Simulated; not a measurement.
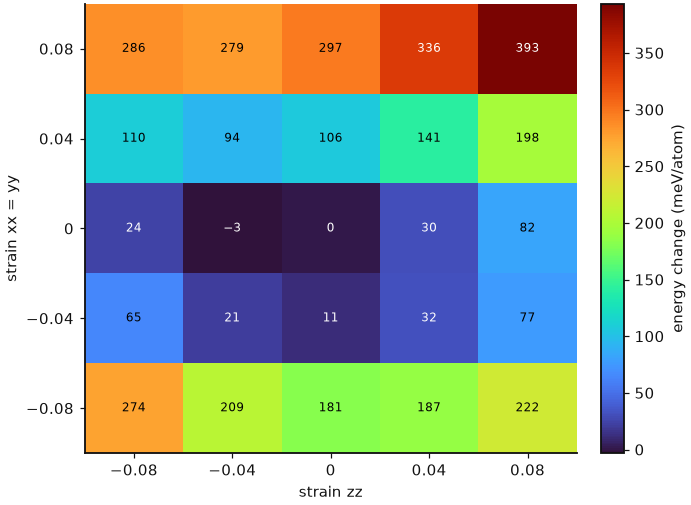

The figure shows the map of the energy change over strain zz and strain xx = yy.

Method: biaxial strain in the xy plane and strain along z of a crystal, fractional coordinates fixed, by plane-wave density functional theory with PAW datasets, free energies less that of the undisturbed cell, pressure positive in compression. Level: LDA, no spin polarisation.

For which of these solids was it computed?
A. HgF₂, Fm-3m (No. 225), 14.2 Å³/atom
B. Al₂O₃, P-6m2 (No. 187), 13.5 Å³/atom
C. CsH, Fm-3m (No. 225), 32.4 Å³/atom

B, Al₂O₃: energy change from −3 meV/atom to 393 meV/atom. The others give: HgF₂, energy change from −7 meV/atom to 284 meV/atom; CsH, energy change from −18 meV/atom to 97 meV/atom.

For Al₂O₃, limits of the calculation: odd k mesh can miss points on the zone edge; reference crystal is not relaxed.

For CsH, limits of the calculation: reference crystal is not relaxed.

For HgF₂, limits of the calculation: reference crystal is not relaxed.

Cost: 75 of the runs behind this (LDA single point; inputs of 2 to 5 atoms) needed 0.91 to 19 s of wall time each (median 2.5 s), on one thread of Arm Neoverse V1 or Intel Xeon at 2.5 GHz (Skylake/Cascade Lake), where recorded. Some hosts were shared with other jobs. The program was a development build.
